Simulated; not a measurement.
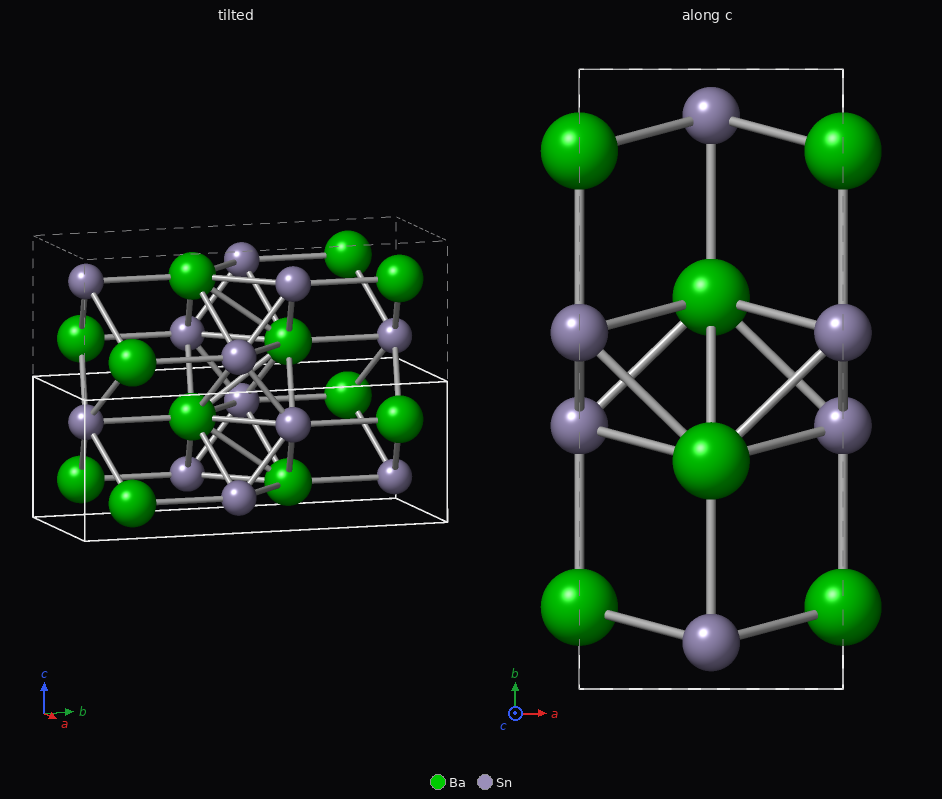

Structure drawing (ball-and-stick), viewed slightly off an axis and along the c axis. A 1×1×2 array of cells is drawn; the conventional unit cell has the solid edges. Cell: a = 5.310 Å, b = 12.485 Å, c = 4.650 Å, α = 90.00°, β = 90.00°, γ = 90.00°.

What structure is drawn here?

- Formula: BaSn.
- Its lattice is base-centred orthorhombic, its space group Cmcm (No. 63).
- Counting shared atoms by their share gives 4 Ba, 4 Sn, or 8 atoms.
- Around each Ba lie seven Sn and two Ba (about 3.6 to 3.7 Å to Sn, 4.0 Å to Ba). Each Sn atom is coordinated by seven Ba and two Sn (about 3.6 to 3.7 Å to Ba, 3.0 Å to Sn).
- With all bonds counted the structure is a three-dimensional framework. Leaving out the bonds to Ba, what remains is Sn chains along [001].

The model was built from a structure as deposited in the Crystallography Open Database. Earlier steps of the study may have refined or changed the cell and positions. It went into a calculation with the program.

Cost: the PBE single point behind this (4 atoms in its input) took 5.8 s of wall time on one thread of Arm Neoverse V2, with a peak memory of 0.41 GiB. The host was shared, so the time is rough. The program was a development build.
